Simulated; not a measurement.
# GdRh (Pm-3m): further runs

Runs on GdRh. Level: PBE. Tasks: single point.

Everything below comes from runs of the program. Logs are shortened: lines on timing, memory, paths and dates and some standing lists are left out, and cuts for length are marked.

## Step 1: The structure

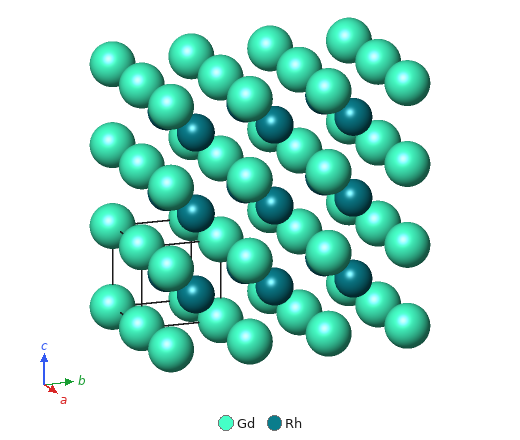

The structure, seen slightly off an axis (gadolinium teal, rhodium blue).

## Step 2: Single point, PBE, collinear spin, random start

The input, input.yaml:

```yaml
crystal:
  lattice:
    - [3.435, 0.0, 0.0]
    - [0.0, 3.435, 0.0]
    - [0.0, 0.0, 3.435]
  atoms:
    - { symbol: Gd, position: [0.0, 0.0, 0.0], spin: -3.12 }
    - { symbol: Rh, position: [0.5, 0.5, 0.5], spin: 0.7 }
hamiltonian:
  xc: pbe
  pseudopotentials: { kind: paw }
magnetization:
  spin_polarized: true
kpoints:
  mp_grid: { grid: [8, 8, 8] }
scf:
  occupations: { method: fermi_dirac, width: 0.05 }
output:
  forces: true
  stress: true
  eigenvalues: true
  write_density: true
  write_potential: true
  elf: true
  volumetric_format: npy
```

Potentials or basis: built-in PAW.

The run is started by

```sh
> dft run input.yaml --threads 2 --pin off --max-ram 5632MiB --backend cpu --events-out ev --progress --plain --runs-dir out
```

Log:

```text
Warning: where an SCF of this run starts from atoms to list the orders of its open shells, Gd (site 0, from 0) starts with -6.64 μB on its 4f shell, in the place of the -3.12 μB that the deck gives it: an open f shell starts with all that it can hold by Hund's first rule. To start from spheres of the given moment, type scf.initial_density.shell_occupations: []
Warning: RAYON_NUM_THREADS=2 ignored (pool sized by the plan → 2); use --threads N
Engine: dft, aarch64-unknown-linux-gnu
Pseudopotentials: kind: paw
Pseudopotential: Gd, paw, valence charge 18, recommended cutoff 420 eV (normal), Gd.paw
Pseudopotential: Rh, paw, valence charge 17, recommended cutoff 420 eV (normal), Rh.paw
Functional definition: PBE
  parameter kappa = 0.804
  parameter beta = 0.06672455060314922
  exchange = pbe_x(kappa = kappa, mu = beta*pi^2/3)
  correlation = pbe_c(beta = beta)
Crystal: 2 atoms, lattice volume = 40.530 Å³
Basis set: ecut = 420 eV, 751 PW (Γ), exchange–correlation on 48×48×48 points (8 copies of the dense FFT grid, shifted against one another)
Bands: 24, of which v1, the nominal top of the filled ones, is band 18 counted from 1 (17 counted from 0)
Symmetry: 48 space group operations
Space group: Pm-3m (ITA 221), of the structure as read, at distance tolerance 3.4e-5 Å
Magnetic group: BNS 221.92 (UNI 1594), of the structure as read, at distance tolerance 3.4e-5 Å
k-points: 35 of 512
Non-local potential: Gd, projectors of the file, l = 0: 3, l = 1: 2, l = 2: 2, l = 3: 3
Non-local potential: Rh, projectors of the file, l = 0: 3, l = 1: 2, l = 2: 2, l = 3: 1
PAW form: soft (Blöchl's): semilocal exchange-correlation on the pseudo side does not see the compensation charge
PAW one-centre angular grid: Gd, 590 points (default); XC on 64 Gauss nodes
PAW one-centre angular grid: Rh, 590 points (default); XC on 64 Gauss nodes
Initial density: superposition of atomic densities (chi_scale 0.1, normalization cell, long waves kept (reshape's long-wave potential 0.00 eV rms))
Starting moments: Σ|m| = 3.82 μB on 2 of 2 sites
Initial wavefunctions: pseudopotential atomic-orbital guess
Functional: x = pbe(κ = 0.804, μ = 0.2195149727645171), c = pbe(β = 0.06672455060314922)
SCF iter   1: F=—  HF=-15739.596514 eV  |F-HF|=—  |Δ(HF+E_count)|=         —  Δρ=1.13e-1 (↑1.13e-1 ↓9.69e-2)  dr2=2.77e1  dr2_m=1.67e-1  M=-6.792 μB ∫|m|=7.296 μB  β_m=0.30  ethr=3.10e-3  ⟨swp⟩=5.1  Hψ=6306  notcnv=0
Mixer restart at iter 1: flushing history
preconditioner: auto → Kerker (q_TF=auto, 2.662 Å⁻¹)  [metal: Δε(μ)=0.014 eV  Ē_g=8.777 eV  σ=0.050 eV  W_gap=0.07  n_scr=18 (ndim 8)  ℏωp=29.2 eV  f_vac=0.000  D(μ)=2.90/eV (n_scr^D=26)]
spin=Collinear: Kerker preconditioning applied to the charge; magnetization (m = ρ↑ − ρ↓) channel mixes plain (no charge-response kernel on spin).
SCF iter   2: F=—  HF=-15737.200337 eV  |F-HF|=—  |Δ(HF+E_count)|=    2.40e0  Δρ=5.78e-2 (↑5.78e-2 ↓4.05e-2)  dr2=5.94e0  dr2_m=1.07e-1  M=-6.820 μB ∫|m|=7.134 μB  β_m=0.41  ethr=3.10e-3  ⟨swp⟩=3.0  Hψ=4034  notcnv=0
SCF iter   3: F=—  HF=-15735.935796 eV  |F-HF|=—  |Δ(HF+E_count)|=    1.26e0  Δρ=1.84e-2 (↑1.48e-2 ↓1.84e-2)  dr2=1.28e-1  dr2_m=3.53e-2  M=-6.800 μB ∫|m|=7.070 μB  β_m=0.59  ethr=3.10e-3  ⟨swp⟩=2.7  Hψ=3990  notcnv=0
SCF iter   4: F=—  HF=-15736.273390 eV  |F-HF|=—  |Δ(HF+E_count)|=   3.38e-1  Δρ=1.26e-2 (↑1.26e-2 ↓9.23e-3)  dr2=1.11e-1  dr2_m=1.56e-2  M=-6.836 μB ∫|m|=7.111 μB  β_m=0.79  ethr=3.67e-4  ⟨swp⟩=2.3  Hψ=3906  notcnv=0
SCF iter   5: F=—  HF=-15736.590140 eV  |F-HF|=—  |Δ(HF+E_count)|=   3.17e-1  Δρ=7.36e-3 (↑7.36e-3 ↓4.59e-3)  dr2=4.16e-2  dr2_m=9.06e-3  M=-6.914 μB ∫|m|=7.177 μB  β_m=0.90  ethr=3.18e-4  ⟨swp⟩=2.9  Hψ=3664  notcnv=0
SCF iter   6: F=—  HF=-15736.591966 eV  |F-HF|=—  |Δ(HF+E_count)|=   1.83e-3  Δρ=2.79e-3 (↑2.31e-3 ↓2.79e-3)  dr2=6.97e-3  dr2_m=8.80e-4  M=-7.033 μB ∫|m|=7.238 μB  β_m=0.84  ethr=1.19e-4  ⟨swp⟩=2.8  Hψ=3794  notcnv=0
SCF iter   7: F=—  HF=-15736.610188 eV  |F-HF|=—  |Δ(HF+E_count)|=   1.82e-2  Δρ=1.17e-3 (↑7.46e-4 ↓1.17e-3)  dr2=2.08e-3  dr2_m=3.52e-5  M=-7.006 μB ∫|m|=7.231 μB  β_m=0.92  ethr=1.99e-5  ⟨swp⟩=2.1  Hψ=3154  notcnv=0
SCF iter   8: F=—  HF=-15736.611617 eV  |F-HF|=—  |Δ(HF+E_count)|=   1.43e-3  Δρ=2.38e-4 (↑1.95e-4 ↓2.38e-4)  dr2=6.98e-5  dr2_m=6.85e-7  M=-6.998 μB ∫|m|=7.232 μB  β_m=0.96  ethr=5.95e-6  ⟨swp⟩=2.1  Hψ=2647  notcnv=0  defer=1
SCF iter   9: F=—  HF=-15736.611680 eV  |F-HF|=—  |Δ(HF+E_count)|=   6.28e-5  Δρ=6.33e-5 (↑6.33e-5 ↓3.51e-5)  dr2=5.85e-6  dr2_m=2.53e-7  M=-6.996 μB ∫|m|=7.231 μB  β_m=0.98  ethr=2.00e-7  ⟨swp⟩=2.4  Hψ=2695  notcnv=0  defer=1
SCF iter  10: F=—  HF=-15736.611682 eV  |F-HF|=—  |Δ(HF+E_count)|=   2.13e-6  Δρ=6.66e-6 (↑6.00e-6 ↓6.66e-6)  dr2=4.78e-8  dr2_m=2.09e-9  M=-6.996 μB ∫|m|=7.232 μB  β_m=0.99  ethr=1.67e-8  ⟨swp⟩=2.0  Hψ=2576  notcnv=0  defer=1
SCF iter  11: F=-15736.611682 eV  HF=-15736.611682 eV  |F-HF|=4.50e-8  |Δ(HF+E_count)|=   2.57e-8  Δρ=5.03e-6 (↑4.64e-6 ↓5.03e-6)  dr2=5.11e-8  dr2_m=1.86e-10  M=-6.996 μB ∫|m|=7.232 μB  ethr=1.36e-10  ⟨swp⟩=6.6  Hψ=10908  notcnv=0
SCF 1 converged in 11 iterations: F = -15736.611682 eV  dr2 = 5.11e-8
SCF converged after 11 iterations
Magnetization: -6.9963 μB (14.0019 up, 20.9981 down)
Absolute magnetization: 7.2319 μB (∫|ρ↑−ρ↓|, with the PAW one-centre terms)
Spin contamination: 0.1026 ħ² per cell (⟨S²⟩ above its minimum at these occupations)
Per-site moments (μB) at R_I (Å): [(-6.961278969725016, 1.227103870574813), (0.1132630826185128, 1.227103870574813)]
Free energy (F): -15736.611682 eV
Harris-Foulkes:  -15736.611682 eV  (|F-HF|=4.50e-8)
Internal energy: -15736.592787 eV  (E = F + TS)
E sigma→0 (E₀):  -15736.602235 eV
Entropy (-TS):   -0.018895 eV (-9.447 meV/atom)
Fermi energy:    17.582573 eV
--- Per-component energies (eV) ---
  E_band       = -83.909381
  E_kinetic    = 980.679600
  E_local      = -3590.702861  (includes V_loc(G=0)·N_el)
  E_nonlocal   = 647.079186
  E_hartree    = 1395.189280
  E_xc         = -456.466818
  E_vxc        = -533.161474  (∫ρ·V_xc dr)
  E_paw        = -10038.150372  (= ΣΔE_a)
  E_vpaw       = -378.174495  (= ΣTr[D̂ρ^β])
  E_aug_tail   = 0.000892  (compensation charges beyond the density's cutoff)
  E_ewald      = -4674.221692
  E_smearing   = -0.018895  (= −TS)
  E_closure    = -0.000000  (closes the sum)
  Σ components = -15736.611682   (vs F -15736.611682, Δ=0.00e0)
--- Forces (eV/Å), atoms counted from 1 ---
  atom   1  Gd    -0.00000000     0.00000000     0.00000000
  atom   2  Rh     0.00000000     0.00000000     0.00000000
  max |Σ_I F_I| component: 1.17e-28 eV/Å
--- Stress (GPa, compression-positive) ---
        2.747617      -0.000000       0.000000
       -0.000000       2.747617      -0.000000
        0.000000       0.000000       2.747617
  P = ⅓ Tr σ = 2.7476 GPa (27.476 kbar)
--- Band table (eV; the first three rows and the last of 70) ---
  k-point 0 ↑: bands = ["-60.4065", "-28.3246", "-28.3246", "-28.3246", "-24.0014", "-1.9851", "-1.9851", "-1.9851", "12.0459", "13.7656", "13.7656", "15.9229", "15.9229", "15.9229", "18.6269", "18.6269", "18.6269", "18.6597", "18.6597", "18.6597", "18.7659", "20.2100", "20.2100", "24.7393"]
  k-point 1 ↑: bands = ["-60.4064", "-28.3297", "-28.3243", "-28.3243", "-23.9922", "-2.1129", "-1.9786", "-1.9786", "12.3749", "13.8620", "13.9809", "15.8889", "15.8889", "15.9421", "18.6159", "18.6217", "18.6526", "18.6526", "18.6844", "18.6844", "18.7958", "20.0010", "20.3059", "23.4726"]
  k-point 2 ↑: bands = ["-60.4059", "-28.3418", "-28.3234", "-28.3234", "-23.9698", "-2.4069", "-1.9629", "-1.9629", "13.2576", "14.1201", "14.5133", "15.8198", "15.8198", "15.9883", "18.5165", "18.5997", "18.7069", "18.7069", "18.7600", "18.7600", "18.8746", "19.4885", "20.1902", "21.9523"]
  k-point 34 ↓: bands = ["-60.3153", "-28.2542", "-28.2542", "-28.2542", "-26.9325", "-4.7381", "-4.7381", "-4.7381", "13.4393", "13.4882", "13.4882", "13.4882", "13.5676", "13.5676", "13.5676", "15.3685", "15.3685", "15.3685", "16.2902", "16.2902", "16.2902", "17.0164", "17.0164", "22.7243"]
```

Run time: 4.2 s. Hardware: 2 threads of Arm Neoverse V2, shared host; peak memory 0.34 GiB.

Results:

| Quantity | Value |
| --- | --- |
| Free energy | -15736.6117 eV |
| Pressure | 2.7 GPa |
| Band gap on the k mesh | none (metal or under the smearing width) |
| Net moment | -7.00 μB per cell |
| Absolute moment | 7.23 μB per cell |
| Site moments | Gd -6.96; Rh +0.11 μB |

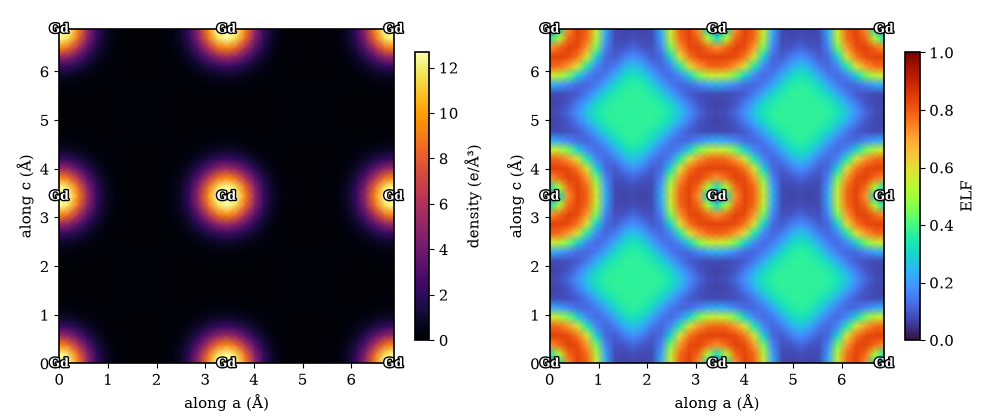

Density (left) and ELF (right) in the ac plane at y = 0.000 (fractional), which holds Gd. Only atoms in the plane are labelled. Both are smooth pseudo-fields of the valence electrons: close to the nuclei they are not physical.

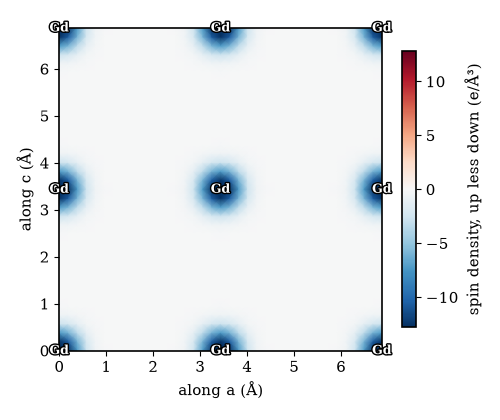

Spin density in the ac plane at y = 0.000 (fractional), which holds Gd.

Caveat: spin-orbit coupling is left out, which moves the levels of the heavy elements; without U or exact exchange the place of the open f shell is unreliable, which can spoil levels, moments and volumes. The state reached can hang on the start; a lower one may exist.

## Step 3: Single point, PBE, non-collinear spin, random start

The input, input.yaml:

```yaml
crystal:
  lattice:
    - [3.435, 0.0, 0.0]
    - [0.0, 3.435, 0.0]
    - [0.0, 0.0, 3.435]
  atoms:
    - { symbol: Gd, position: [0.0, 0.0, 0.0], spin: 3.12, spin_axis: [-0.183, -0.034, 3.114] }
    - { symbol: Rh, position: [0.5, 0.5, 0.5], spin: 0.7, spin_axis: [0.208, -0.624, 0.24] }
hamiltonian:
  xc: pbe
  pseudopotentials: { kind: paw }
magnetization:
  noncollinear: true
  spin_orbit: false
kpoints:
  mp_grid: { grid: [6, 6, 6] }
scf:
  occupations: { method: fermi_dirac, width: 0.05 }
output:
  forces: true
  stress: true
  eigenvalues: true
```

Potentials or basis: built-in PAW.

The run is started by

```sh
> dft run input.yaml --threads 2 --pin off --max-ram 5632MiB --backend cpu --events-out ev --progress --plain --runs-dir out
```

It took 28 s on 2 threads of Arm Neoverse V2, shared host; peak memory 0.28 GiB.

Results (log left out):

```
Free energy            : -15736.5889 eV
Pressure               : 2.5 GPa
Band gap on the k mesh : none (metal or under the smearing width)
Net moment             : 6.89 μB per cell
Absolute moment        : 7.22 μB per cell
```

Levels at points of the mesh, in eV from the Fermi level:
```tsv
k point	band 32	band 33	band 34	band 35	band 36	band 37	band 38	band 39
(0.00, 0.00, 0.00)	-1.68	-1.65	-1.65	-1.65	1.06	1.06	1.06	1.09
(0.00, 0.00, -0.50)	-1.56	-1.56	-1.54	-1.12	0.04	0.22	0.62	0.82
(0.00, -0.50, -0.50)	-0.77	-0.59	0.18	0.23	0.83	0.83	1.08	1.08
(-0.50, -0.50, -0.50)	-1.27	-0.85	-0.85	-0.85	-0.72	-0.72	-0.55	-0.55
```

Moments on the atoms (μB; x, y, z):
```
Gd  -0.31 -0.30  6.64
Rh   0.01  0.01 -0.13
```

Caveat: spin-orbit coupling is left out, which moves the levels of the heavy elements; without U or exact exchange the place of the open f shell is unreliable, which can spoil levels, moments and volumes. The state reached can hang on the start; a lower one may exist.
